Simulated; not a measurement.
**PtRh: a changed input and its effect**

System: PtRh (R-3m, 2 atoms in the cell).
Method of run 1: DFT, PBE, plane waves, PAW, Ueff = 4 eV on Pt d, no spin polarisation.

The structure derives from a Materials Project entry. Text and figures count atoms from 1; the logs count them from 0 in places.

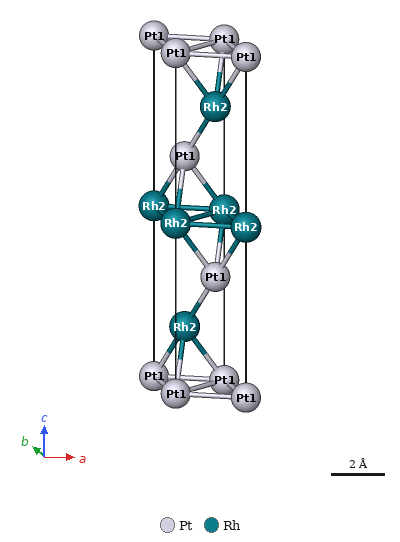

**Figure 1.** The input geometry (ball-and-stick view of the cell 3 times as large as that of the calculation, set on its symmetry axes, seen slightly off an axis; atoms are numbered from 1 in the order of the input). An atom can appear more than once, as a periodic image.

Input file, run 1:
```yaml
crystal:
  lattice:
    - [1.370261143075, 0.7911206398144, 4.4762416082]
    - [-1.370261143075, 0.7911206398144, 4.4762416082]
    - [0.0, -1.582241279629, 4.4762416082]
  atoms:
    - { symbol: Pt, position: [0.0, 0.0, 0.0] }
    - { symbol: Rh, position: [0.5, 0.5, 0.5] }
basis:
  ecutwfc: 420
  ecutrho_ratio: 4
kpoints:
  mp_grid: { grid: [14, 14, 14] }
hamiltonian:
  xc: pbe
  hubbard: { sites: [{ species: Pt, l: d, u_eff: 4.0 }], double_counting: fll }
scf:
  occupations: { method: gaussian, width: 0.05 }
output:
  forces: true
  stress: true
```

Launched with:
```bash
dft run input.yaml --threads 4 --pin off --max-ram 9216MiB --backend cpu --events-out ev --progress --plain --runs-dir out
```

Hardware: 4 threads of Arm Neoverse V1, 112 GiB of memory available, shared host.

Output, shortened to warnings, some set-up lines, iterations and results (run 1):
```
Basis set: ecut = 420 eV, 555 PW (Γ), FFT grids on a1−a3, a2−a3, a3, exchange–correlation on 40×40×64 points (8 copies of the dense FFT grid, shifted against one another)
Symmetry: 12 space group operations
k-points: 288 of 2744
Initial density: superposition of atomic densities (chi_scale 0.1, normalization cell)
[...]
SCF iter   1: F=—  HF=-18924.702532 eV  |F-HF|=—  |Δ(HF+E_count)|=         —  Δρ=9.69e-2  dr2=2.82e0  ethr=3.10e-3  ⟨swp⟩=4.6  Hψ=24683  notcnv=0
SCF iter   2: F=—  HF=-18924.132449 eV  |F-HF|=—  |Δ(HF+E_count)|=   5.70e-1  Δρ=4.47e-2  dr2=6.19e-1  ethr=3.10e-3  ⟨swp⟩=2.2  Hψ=11808  notcnv=0  defer=115
SCF iter   3: F=—  HF=-18924.046736 eV  |F-HF|=—  |Δ(HF+E_count)|=   8.57e-2  Δρ=2.22e-2  dr2=1.46e-1  ethr=1.77e-3  ⟨swp⟩=2.4  Hψ=9368  notcnv=0  defer=115
SCF iter   4: F=—  HF=-18924.033888 eV  |F-HF|=—  |Δ(HF+E_count)|=   1.28e-2  Δρ=7.79e-3  dr2=6.39e-3  ethr=4.18e-4  ⟨swp⟩=2.1  Hψ=9523  notcnv=0  defer=112
SCF iter   5: F=—  HF=-18924.036235 eV  |F-HF|=—  |Δ(HF+E_count)|=   2.35e-3  Δρ=1.18e-3  dr2=2.59e-4  ethr=1.83e-5  ⟨swp⟩=2.1  Hψ=7988  notcnv=0  defer=110
SCF iter   6: F=—  HF=-18924.036246 eV  |F-HF|=—  |Δ(HF+E_count)|=   1.13e-5  Δρ=3.84e-4  dr2=2.70e-5  ethr=7.40e-7  ⟨swp⟩=2.2  Hψ=11036  notcnv=0  defer=110
SCF iter   7: F=—  HF=-18924.036255 eV  |F-HF|=—  |Δ(HF+E_count)|=   9.21e-6  Δρ=1.02e-4  dr2=2.25e-6  ethr=7.71e-8  ⟨swp⟩=3.0  Hψ=9289  notcnv=0  defer=110
SCF iter   8: F=—  HF=-18924.036256 eV  |F-HF|=—  |Δ(HF+E_count)|=   2.21e-7  Δρ=3.76e-5  dr2=3.77e-7  ethr=6.43e-9  ⟨swp⟩=2.4  Hψ=10072  notcnv=0  defer=110
SCF iter   9: F=-18924.036256 eV  HF=-18924.036256 eV  |F-HF|=5.74e-8  |Δ(HF+E_count)|=   1.48e-8  Δρ=1.50e-5  dr2=6.68e-8  ethr=2.86e-10  ⟨swp⟩=4.0  Hψ=20443  notcnv=0
SCF 1 converged in 9 iterations: F = -18924.036256 eV  dr2 = 6.68e-8
SCF converged after 9 iterations
Free energy (F): -18924.036256 eV
Harris-Foulkes:  -18924.036256 eV  (|F-HF|=5.74e-8)
Internal energy: -18924.031459 eV  (E = F + TS)
E sigma→0 (E₀):  -18924.033857 eV
Entropy (-TS):   -0.004797 eV (-2.398 meV/atom)
Fermi energy:    22.098025 eV
--- Per-component energies (eV) ---
  E_band       = -231.289633
  E_kinetic    = 1214.023262
  E_local      = -3059.592594  (includes V_loc(G=0)·N_el)
  E_nonlocal   = 555.921460
  E_hartree    = 1107.970512
  E_xc         = -484.186631
  E_vxc        = -582.070587  (∫ρ·V_xc dr)
  E_hubbard    = 1.680540  (on-site DFT+U / exact-exchange correction)
  E_vhub       = -14.754717  (the Hubbard potential's part of the band-sum identity)
  E_paw        = -13041.790553  (= ΣΔE_a)
  E_vpaw       = -560.763456  (= ΣTr[D̂ρ^β])
  E_aug_tail   = 0.001071  (compensation charges beyond the density's cutoff)
  E_ewald      = -5218.058527
  E_smearing   = -0.004797  (= −TS)
  E_closure    = 0.000000  (closes the sum)
  Σ components = -18924.036256   (vs F -18924.036256, Δ=0.00e0)
--- Forces (eV/Å), atoms counted from 1 ---
  atom   1  Pt     0.00000000     0.00000000    -0.00000000
  atom   2  Rh     0.00000000    -0.00000000    -0.00000000
  max |Σ_I F_I| component: 1.05e-28 eV/Å
--- Stress (GPa, compression-positive) ---
        7.978127       0.000000       0.000000
        0.000000       7.978127       0.000000
        0.000000       0.000000       5.551853
  P = ⅓ Tr σ = 7.1694 GPa (71.694 kbar)
Occupation matrices written to [file]
```

The input of run 2 differs as follows (lines with − go, lines with + come):
```diff
+  precision: f64
-  hubbard: { sites: [{ species: Pt, l: d, u_eff: 4.0 }], double_counting: fll }
+  dispersion: d3bj
+  eigensolver: { kind: davidson }
```

Predict how the results change.

The total energies belong to different models, so their difference says nothing on which is more stable or more accurate. The pressure goes from 7.17 to −2.84 GPa. The SCF takes 6 iterations against 9. On the same kind of shared host run 2 took about 0.63 times as long. The two runs start from different initial densities, which also moves the count.

Output, shortened to warnings, some set-up lines, iterations and results (run 2):
```
Basis set: ecut = 420 eV, 555 PW (Γ), FFT grids on a1−a3, a2−a3, a3, exchange–correlation on 40×40×64 points (8 copies of the dense FFT grid, shifted against one another)
Symmetry: 12 space group operations
k-points: 288 of 2744
Initial density: superposition of atomic densities (neutral atoms: chi_scale 0, normalization atom), corrected by the library's trained network
[...]
SCF iter   1: F=—  HF=-18927.300892 eV  |F-HF|=—  |Δ(HF+E_count)|=         —  Δρ=6.22e-3  dr2=1.54e-2  ethr=1.77e-3  ⟨swp⟩=6.9  Hψ=25343  notcnv=0
SCF iter   2: F=—  HF=-18927.300787 eV  |F-HF|=—  |Δ(HF+E_count)|=   1.04e-4  Δρ=2.96e-3  dr2=3.79e-3  ethr=4.40e-5  ⟨swp⟩=2.2  Hψ=11980  notcnv=0  defer=28
SCF iter   3: F=—  HF=-18927.300814 eV  |F-HF|=—  |Δ(HF+E_count)|=   2.68e-5  Δρ=4.97e-4  dr2=1.14e-4  ethr=3.28e-7  ⟨swp⟩=2.1  Hψ=23145  notcnv=0  defer=6
SCF iter   4: F=—  HF=-18927.300811 eV  |F-HF|=—  |Δ(HF+E_count)|=   2.68e-6  Δρ=1.09e-4  dr2=6.46e-6  ethr=3.25e-7  ⟨swp⟩=2.0  Hψ=11499  notcnv=0  defer=5
SCF iter   5: F=—  HF=-18927.300817 eV  |F-HF|=—  |Δ(HF+E_count)|=   5.49e-6  Δρ=3.48e-5  dr2=7.91e-7  ethr=1.85e-8  ⟨swp⟩=2.2  Hψ=11587  notcnv=0  defer=4
SCF iter   6: F=-18927.300817 eV  HF=-18927.300817 eV  |F-HF|=6.26e-9  |Δ(HF+E_count)|=   3.91e-8  Δρ=1.17e-5  dr2=2.38e-8  ethr=2.26e-9  ⟨swp⟩=2.2  Hψ=11600  notcnv=0  …
SCF 1 converged in 6 iterations: F = -18927.300817 eV  dr2 = 2.38e-8
  Residual-converged pass: ⟨swp⟩=3.0  Hψ=16521  notcnv=0  max |occ|·‖R‖ = 6.6e-6 eV (tolerance 6.7e-6 eV)  dr2=2.45e-8  dr2_onsite=1.08e-9  max |Δocc| = 5.7e-9
SCF converged after 6 iterations
Free energy (F): -18927.300817 eV
Harris-Foulkes:  -18927.300817 eV  (|F-HF|=6.26e-9)
Internal energy: -18927.295827 eV  (E = F + TS)
E sigma→0 (E₀):  -18927.298322 eV
Entropy (-TS):   -0.004990 eV (-2.495 meV/atom)
Fermi energy:    22.683812 eV
--- Per-component energies (eV) ---
  E_band       = -222.545061
  E_kinetic    = 1211.313485
  E_local      = -3050.443482  (includes V_loc(G=0)·N_el)
  E_nonlocal   = 554.330631
  E_hartree    = 1102.021274
  E_xc         = -484.025473
  E_vxc        = -581.879924  (∫ρ·V_xc dr)
  E_paw        = -13041.023250  (= ΣΔE_a)
  E_vpaw       = -559.909283  (= ΣTr[D̂ρ^β])
  E_aug_tail   = 0.001070  (compensation charges beyond the density's cutoff)
  E_ewald      = -5218.058527
  E_disp       = -1.411556  (pairwise vdW)
  E_smearing   = -0.004990  (= −TS)
  E_closure    = -0.000000  (closes the sum)
  Σ components = -18927.300817   (vs F -18927.300817, Δ=0.00e0)
--- Forces (eV/Å), atoms counted from 1 ---
  atom   1  Pt    -0.00000000     0.00000000     0.00000000
  atom   2  Rh     0.00000000    -0.00000000     0.00000000
  max |Σ_I F_I| component: 5.47e-29 eV/Å
--- Stress (GPa, compression-positive) ---
       -2.143470       0.000000       0.000000
        0.000000      -2.143470       0.000000
        0.000000       0.000000      -4.219299
  P = ⅓ Tr σ = -2.8354 GPa (-28.354 kbar)
```

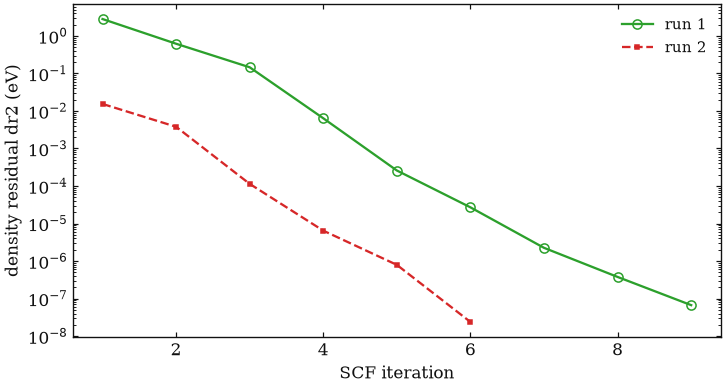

**Figure 2.** Convergence of the two runs: density residual dr2 against the SCF iteration. Run 1 takes 9 iterations in all, and run 2 takes 6.

The two runs side by side:

| quantity | run 1 | run 2 |
| --- | --- | --- |
| outcome | converged | converged |
| free energy per atom (eV) | −9462.0181 | −9463.6504 |
| energy per atom, smearing taken to zero (eV) | −9462.0169 | −9463.6492 |
| pressure (GPa) | 7.17 | −2.84 |
| largest force (eV/Å) | 0.000 | 0.000 |
| SCF iterations | 9 | 6 |
| irreducible k-points | 288 | 288 |
| plane waves at Γ | 555 | 555 |
| wall time (shared host) | 4.6 s | 2.9 s |

For both runs: Spin–orbit coupling is left out, which matters for Pt. For run 1: The cell is under a pressure of 7.2 GPa at this level, so it is not at its equilibrium volume.
